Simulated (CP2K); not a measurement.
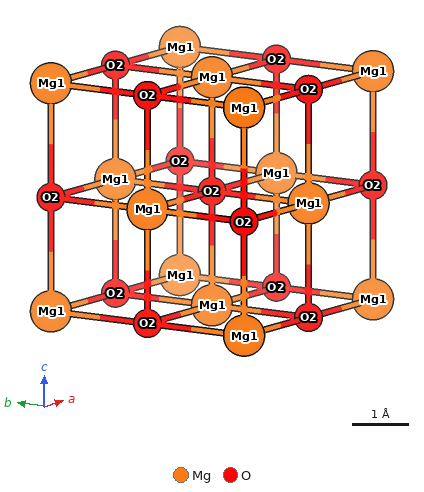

*The structure as given in the input (ball-and-stick view of the cell 4 times as large as that of the calculation, set on its symmetry axes, seen at an oblique angle; atoms are numbered from 1 in the order of the input).*

## Run report: MgO, geometry relaxation (part 1 of 4)

The run: geometry relaxation of MgO (Fm-3m, 2 atoms in the cell). Method and program: DFT, PBE, Gaussian and plane waves, basis SZV-MOLOPT-SR-GTH, GTH potentials (CP2K 2026.2).

The structure derives from an entry of the Crystallography Open Database. The geometry comes from this level: r2SCAN.

Input file:
```
&GLOBAL
 PROJECT run
 RUN_TYPE CELL_OPT
 PRINT_LEVEL LOW
&END GLOBAL
&MOTION
 &CELL_OPT
  OPTIMIZER BFGS
  KEEP_SPACE_GROUP T
  KEEP_SYMMETRY F
  EXTERNAL_PRESSURE [bar] 0.0
  PRESSURE_TOLERANCE [bar] 300
  MAX_FORCE 3e-4
  MAX_ITER 30
 &END CELL_OPT
 &PRINT
  &CELL
  &END CELL
  &FORCES
  &END FORCES
  &STRESS
  &END STRESS
 &END PRINT
&END MOTION
&FORCE_EVAL
 METHOD QS
 STRESS_TENSOR ANALYTICAL
 &DFT
  BASIS_SET_FILE_NAME BASIS_MOLOPT
  POTENTIAL_FILE_NAME GTH_POTENTIALS
  &QS
   EXTRAPOLATION USE_GUESS
  &END QS
  &MGRID
   CUTOFF 400
   REL_CUTOFF 50
  &END MGRID
  &XC
   &XC_FUNCTIONAL PBE
   &END XC_FUNCTIONAL
  &END XC
  &KPOINTS
   SCHEME MONKHORST-PACK 7 7 7
   SYMMETRY F
   FULL_GRID F
  &END KPOINTS
  &SCF
   ADDED_MOS 8
   EPS_SCF 1e-6
   MAX_SCF 80
   &DIAGONALIZATION
   &END DIAGONALIZATION
   &MIXING
    METHOD BROYDEN_MIXING
    ALPHA 0.3
   &END MIXING
   &SMEAR
    METHOD FERMI_DIRAC
    ELECTRONIC_TEMPERATURE [K] 232
   &END SMEAR
   &PRINT
    &ITERATION_INFO
    &END ITERATION_INFO
   &END PRINT
  &END SCF
 &END DFT
 &SUBSYS
  &CELL
   A 2.97291453 0.00000000 0.00000000
   B 1.48645727 2.57461951 0.00000000
   C 1.48645727 0.85820650 2.42737455
  &END CELL
  &COORD
   SCALED
   Mg 0.00000000 -0.00000000 -0.00000000
   O 0.50000000 0.50000000 0.50000000
  &END COORD
  &KIND Mg
   BASIS_SET SZV-MOLOPT-SR-GTH
   POTENTIAL GTH-PBE
  &END KIND
  &KIND O
   BASIS_SET SZV-MOLOPT-SR-GTH
   POTENTIAL GTH-PBE
  &END KIND
 &END SUBSYS
 &PRINT
  &STRESS_TENSOR
  &END STRESS_TENSOR
  &FORCES
  &END FORCES
 &END PRINT
&END FORCE_EVAL
```

Hardware: 2 threads of Intel Xeon @ 2.50GHz (Skylake/Cascade Lake), 189 GiB of memory available, shared host.

Launch command:
```bash
cp2k.psmp -i run.inp
```

The program's output:
```
CP2K| version string:                                       CP2K version 2026.2
 CP2K|            td4 dftd4_v4_2 s_dftd3 mctc-lib tblite sirius libvori libbqb l
 CP2K|            libvdwxc hdf5 trexio greenx
 CP2K| Input file name                                                   run.inp

 GLOBAL| Force Environment number                                              1
 GLOBAL| Cholesky decomposition library                                ScaLAPACK
 GLOBAL| Direct generalized diagonalization requested                          F
 GLOBAL| Matrix multiplication library                                 ScaLAPACK

 GENERATE|  Preliminary Number of Bonds generated:                             0
 GENERATE|  Achieved consistency in connectivity generation.

 *******************************************************************************
 *******************************************************************************
 **                                                                           **
 **     #####                         ##              ##                      **
 **    ##   ##            ##          ##              ##                      **
 **   ##     ##                       ##            ######                    **
 **   ##     ##  ##   ##  ##   #####  ##  ##   ####   ##    #####    #####    **
 **   ##     ##  ##   ##  ##  ##      ## ##   ##      ##   ##   ##  ##   ##   **
 **   ##  ## ##  ##   ##  ##  ##      ####     ###    ##   ######   ######    **
 **    ##  ###   ##   ##  ##  ##      ## ##      ##   ##   ##       ##        **
 **     #######   #####   ##   #####  ##  ##  ####    ##    #####   ##        **
 **           ##                                                    ##        **
 **                                                                           **
 **                                                ... make the atoms dance   **
 **                                                                           **
 **                      J. Chem. Phys. 152, 194103 (2020)                    **
 **                                                                           **
 *******************************************************************************

 *** available. The full set of unoccupied MOs will be used. Use           ***
 *** 'ADDED_MOS -1' to always use all available MOs and to get rid of this ***
 *** warning.                                                              ***

 TOTAL NUMBERS AND MAXIMUM NUMBERS

  Total number of            - Atomic kinds:                                   2
                             - Atoms:                                          2
                             - Shell sets:                                     2
                             - Shells:                                         5
                             - Primitive Cartesian functions:                 12
                             - Cartesian basis functions:                      9
                             - Spherical basis functions:                      9

  Maximum angular momentum of- Orbital basis functions:                        1
                             - Local part of the GTH pseudopotential:          2
                             - Non-local part of the GTH pseudopotential:      1

 SCF PARAMETERS         Density guess:                                    ATOMIC
                        --------------------------------------------------------
                        max_scf:                                              80
                        max_scf_history:                                       0
                        max_diis:                                              4
                        --------------------------------------------------------
                        eps_scf:                                        1.00E-06
                        eps_scf_history:                                0.00E+00
                        eps_diis:                                       1.00E-01
                        eps_eigval:                                     1.00E-05
                        --------------------------------------------------------
                        level_shift [a.u.]:                             0.000000
                        added MOs                                         1    0
                        --------------------------------------------------------
                        Mixing method:                            BROYDEN_MIXING
                                                charge density mixing in g-space
                        --------------------------------------------------------
                        Smear method:                                FERMI_DIRAC
                        Electronic temperature [K]:                        232.0
                        Electronic temperature [a.u.]:                  7.35E-04
                        Accuracy threshold:                             1.00E-10
                        --------------------------------------------------------
                        No outer SCF

 CELL_OPT| Pressure tolerance [bar]:                                       300.0
 CELL_OPT| Keep volume of cell:                                               NO
 CELL_OPT| Keep angles between the cell vectors:                              NO
 CELL_OPT| Keep cell symmetry:                                                NO
 CELL_OPT| Constraint:                                                      NONE

 BFGS| Use rational function optimization for step estimation:                NO
 BFGS| Use model Hessian for initial guess:                                   NO
 BFGS| Restart Hessian:                                                       NO
 BFGS| Trust radius:                                                       0.472

 -------------------------------------------------------------------------------
 ----                   SPACE GROUP SYMMETRY INFORMATION                    ----
 -------------------------------------------------------------------------------
 SPGR| SPACE GROUP NUMBER:                                                   225
 SPGR| INTERNATIONAL SYMBOL:                                               Fm-3m
 SPGR| POINT GROUP SYMBOL:                                                  m-3m
 SPGR| SCHOENFLIES SYMBOL:                                                  Oh^5
 SPGR| NUMBER OF SYMMETRY OPERATIONS:                                         48
 SPGR| NUMBER OF UNIQUE ROTATIONS:                                            48
 SPGR| NUMBER OF REDUCED SYMMETRY OPERATIONS:                                 48
 SPGR| NUMBER OF PARTICLES AND SYMMETRIZED PARTICLES:                  2       2
 SPGR| NUMBER OF ATOMS AND SYMMETRIZED ATOMS:                          2       2
 SPGR| NUMBER OF SHELLS AND SYMMETRIZED SHELLS:                        0       0

 *******************************************************************************
 ***                     STARTING   CELL   OPTIMIZATION                      ***
 ***                                   BFGS                                  ***
 *******************************************************************************

 CELL| Volume [angstrom^3]:                                            18.579425
 CELL| Vector a [angstrom]:       2.973     0.000     0.000   |a| =     2.972915
 CELL| Vector b [angstrom]:       1.486     2.575     0.000   |b| =     2.972915
 CELL| Vector c [angstrom]:       1.486     0.858     2.427   |c| =     2.972915
 CELL| Angle (b,c), alpha [degree]:                                    60.000000
 CELL| Angle (a,c), beta  [degree]:                                    60.000000
 CELL| Angle (a,b), gamma [degree]:                                    60.000000
 CELL| Numerically orthorhombic:                                              NO
 CELL| Periodicity                                                           XYZ

 Extrapolation method: initial_guess

 Number of electrons:                                                         16
 Number of occupied orbitals:                                                  8
 Number of molecular orbitals:                                                 9

 Number of orbital functions:                                                  9
 Number of independent orbital functions:                                      9

 SCF WAVEFUNCTION OPTIMIZATION

  ------------------------------------------------------------------------------
     1 NoMix/Diag. 0.30E+00    1.9     1.89975440       -79.6936562221 -7.97E+01
     2 Broy./Diag. 0.30E+00    1.6     0.24077884       -77.2879441813  2.41E+00
     3 Broy./Diag. 0.30E+00    1.5     0.59482551       -78.7429723009 -1.46E+00
     4 Broy./Diag. 0.30E+00    1.8     0.02417914       -79.2290818511 -4.86E-01
     5 Broy./Diag. 0.30E+00    2.2     0.00593081       -79.2409068211 -1.18E-02
     6 Broy./Diag. 0.30E+00    1.9     0.00040972       -79.2444036408 -3.50E-03
     7 Broy./Diag. 0.30E+00    1.8     0.00006247       -79.2432688615  1.13E-03
     8 Broy./Diag. 0.30E+00    1.8     0.00000530       -79.2432234922  4.54E-05
     9 Broy./Diag. 0.30E+00    1.9     0.00000060       -79.2432170180  6.47E-06

  *** SCF run converged in     9 steps ***

  Electronic density on regular grids:        -15.9999768114        0.0000231886
  Core density on regular grids:               15.9999999998       -0.0000000002
  Total charge density on r-space grids:        0.0000231884
  Total charge density g-space grids:           0.0000231884

  Overlap energy of the core charge distribution:               0.00000000000000
  Self energy of the core charge distribution:               -187.87291228687351
  Core Hamiltonian energy:                                     57.09186647040745
  Hartree energy:                                              64.09027997807372
  Exchange-correlation energy:                                -12.55245117963941
  Electronic entropic energy:                                  -0.00000000000000
  Fermi energy:                                                 0.48753661633218

  Total energy:                                               -79.24321701803177
  Total energy (extrapolated to T->0):                        -79.24321701803177

 ENERGY| Total FORCE_EVAL ( QS ) energy [hartree]            -79.243217146341081

 FORCES| Atomic forces [hartree/bohr]
 FORCES|   Atom     x               y               z               |f|
 FORCES|      1 -5.36571092E-14 -1.54118475E-14 -6.16700027E-14   8.31853331E-14
 FORCES|      2  1.88433750E-14  1.82373866E-14 -7.56105257E-15   2.72918407E-14
 FORCES| Sum    -3.48137342E-14  2.82553915E-15 -6.92310553E-14
 FORCES| Total atomic force                                       7.75430124E-14

 STRESS| Analytical stress tensor [bar]
 STRESS|                        x                   y                   z
 STRESS|      x        2.36405867089E+05   1.69631421069E+04   1.19947528045E+04
 STRESS|      y        1.69631421069E+04   2.16818508724E+05   6.92517737762E+03
 STRESS|      z        1.19947528045E+04   6.92517737762E+03   2.11921674278E+05
 STRESS| 1/3 Trace                                             2.21715350031E+05
 STRESS| Determinant                                           1.07618106641E+16

 STRESS| Eigenvectors and eigenvalues of the analytical stress tensor [bar]
 STRESS|                        1                   2                   3
 STRESS| Eigenvalues   2.07024832028E+05   2.07024840545E+05   2.51096377519E+05
 STRESS|      x           0.147050969037     -0.558309321662      0.816496609822
 STRESS|      y          -0.728109251098      0.497629124854      0.471404468120
 STRESS|      z           0.669502002216      0.663819218947      0.333333337045

 SPGR STRESS| Symmetrized stress tensor [GPa]
 SPGR STRESS|                        x                   y                   z
 SPGR STRESS|      x        2.21715349744E+01   4.30578878687E-08   3.04465246295E-08
 SPGR STRESS|      y        4.30578878239E-08   2.21715350388E+01  -3.04465238999E-08
 SPGR STRESS|      z        3.04465245027E-08  -3.04465238335E-08   2.21715349902E+01
 SPGR STRESS| 1/3 Trace                                             2.21715350011E+01
 SPGR STRESS| Determinant                                           1.08990158699E+04

 SPGR STRESS| Eigenvectors and eigenvalues of the symmetrized stress tensor [GPa]
 SPGR STRESS|                        1                   2                   3
 SPGR STRESS| Eigenvalues   2.21715349262E+01   2.21715350137E+01   2.21715350635E+01
 SPGR STRESS|      x           0.723008978176      0.589694969978      0.359885898389
 SPGR STRESS|      y          -0.423877286069     -0.032688558010      0.905129551241
 SPGR STRESS|      z          -0.545514494611      0.806964249864     -0.226324182558

 OPT| **************************************************************************
 OPT| Step number                                                              0
 OPT| Optimization method                                                   BFGS
 OPT| Total energy [hartree]                                      -79.2432171463
 OPT| Internal pressure [bar]                                  221715.3500111851
 OPT| Used time [s]                                                       19.164
 OPT| **************************************************************************
 OPT| Estimated peak process memory [MiB]                                    234

 --------------------------
 OPTIMIZATION STEP:      1
 --------------------------

 CELL| Volume [angstrom^3]:                                            18.793444
 CELL| Vector a [angstrom]:       2.982     0.000     0.000   |a| =     2.981814
 CELL| Vector b [angstrom]:       1.486     2.585     0.000   |b| =     2.981819
 CELL| Vector c [angstrom]:       1.486     0.858     2.438   |c| =     2.981821
 CELL| Angle (b,c), alpha [degree]:                                    60.131583
 CELL| Angle (a,c), beta  [degree]:                                    60.098759
 CELL| Angle (a,b), gamma [degree]:                                    60.098734
 CELL| Numerically orthorhombic:                                              NO
 CELL| Periodicity                                                           XYZ

 Extrapolation method: initial_guess

 Number of electrons:                                                         16
 Number of occupied orbitals:                                                  8
 Number of molecular orbitals:                                                 9

 Number of orbital functions:                                                  9
 Number of independent orbital functions:                                      9

 SCF WAVEFUNCTION OPTIMIZATION

  ------------------------------------------------------------------------------
     1 Broy./Diag. 0.30E+00    2.0     1.89928053       -79.6821691884 -7.97E+01
     2 Broy./Diag. 0.30E+00    2.4     0.24209694       -77.2939006678  2.39E+00
     3 Broy./Diag. 0.30E+00    2.1     0.59419666       -78.7429269356 -1.45E+00
     4 Broy./Diag. 0.30E+00    2.1     0.02502423       -79.2313574059 -4.88E-01
     5 Broy./Diag. 0.30E+00    1.5     0.00617310       -79.2416849719 -1.03E-02
     6 Broy./Diag. 0.30E+00    2.3     0.00042791       -79.2453831783 -3.70E-03
     7 Broy./Diag. 0.30E+00    1.8     0.00006576       -79.2442691394  1.11E-03
     8 Broy./Diag. 0.30E+00    1.7     0.00000563       -79.2442229216  4.62E-05
     9 Broy./Diag. 0.30E+00    2.0     0.00000060       -79.2442162846  6.64E-06

  *** SCF run converged in     9 steps ***

  Electronic density on regular grids:        -15.9999751054        0.0000248946
  Core density on regular grids:               15.9999999998       -0.0000000002
  Total charge density on r-space grids:        0.0000248944
  Total charge density g-space grids:           0.0000248944

  Overlap energy of the core charge distribution:               0.00000000000000
  Self energy of the core charge distribution:               -187.87291228687351
  Core Hamiltonian energy:                                     57.06162106410201
  Hartree energy:                                              64.11266172075184
  Exchange-correlation energy:                                -12.54558678262936
  Electronic entropic energy:                                  -0.00000000000000
  Fermi energy:                                                 0.47827581979449

  Total energy:                                               -79.24421628464901
  Total energy (extrapolated to T->0):                        -79.24421628464901

 ENERGY| Total FORCE_EVAL ( QS ) energy [hartree]            -79.244216441595825

 FORCES| Atomic forces [hartree/bohr]
 FORCES|   Atom     x               y               z               |f|
 FORCES|      1  2.02594409E-14  1.58527479E-15 -3.85781994E-14   4.36031595E-14
 FORCES|      2  8.69122330E-15 -2.99864302E-15  5.72385653E-15   1.08301319E-14
 FORCES| Sum     2.89506642E-14 -1.41336822E-15 -3.28543429E-14
 FORCES| Total atomic force                                       4.38126285E-14

 STRESS| Analytical stress tensor [bar]
 STRESS|                        x                   y                   z
 STRESS|      x        2.17494043689E+05   1.98213814206E+04   1.40367487499E+04
 STRESS|      y        1.98213814206E+04   1.94307983034E+05   9.06563207416E+03
 STRESS|      z        1.40367487499E+04   9.06563207416E+03   1.87922507807E+05
 STRESS| 1/3 Trace                                             1.99908178177E+05
 STRESS| Determinant                                           7.81681377854E+15
```

The PBE relaxation behind this (2 atoms in its input) took 2.2 min (wall time) on 2 threads of Intel Xeon at 2.5 GHz (Skylake/Cascade Lake). The machine was shared, so the time is rough.
